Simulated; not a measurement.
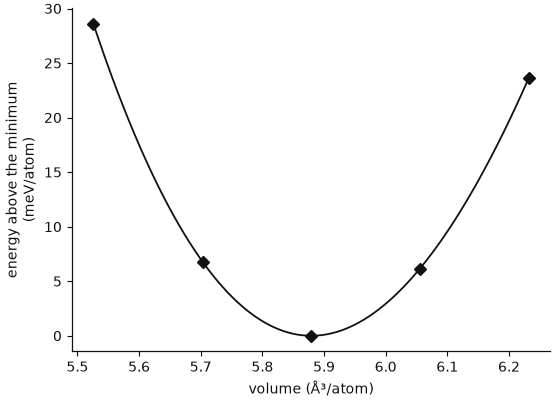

The picture above shows the energy above the minimum against volume.

How it was computed, with an electronic-structure code: third-order Birch-Murnaghan fit to density functional energies at scaled volumes of the given relaxed cell, shape and atoms relaxed at each volume (as far as symmetry leaves them free); energies count from the fitted minimum; plane waves with PAW datasets, Γ-centred k mesh. Level: r2SCAN, no spin polarisation.

### For which of these solids was it computed?
A. AlCu, Pm-3m (No. 221)
B. BN, F-43m (No. 216)
C. Re₃B, Cmcm (No. 63)

B, BN: energy above the minimum from 0.0 meV/atom to 28.6 meV/atom, V0 5.879 Å³/atom, B0 392 GPa. The others give: AlCu, energy above the minimum from 0.0 meV/atom to 21.5 meV/atom, V0 12.93 Å³/atom, B0 132 GPa; Re₃B, energy above the minimum from 0.0 meV/atom to 60.5 meV/atom, V0 12.31 Å³/atom, B0 390 GPa.

Time and hardware: 15 of the runs behind this (inputs of 2 to 8 atoms) needed 1.7 s to 5.8 min of wall time each (median 6.8 s), on 1 to 2 threads of various AMD EPYC, Arm Neoverse and Intel Xeon processors. The hosts were shared, so the times are rough. The program was a development build.
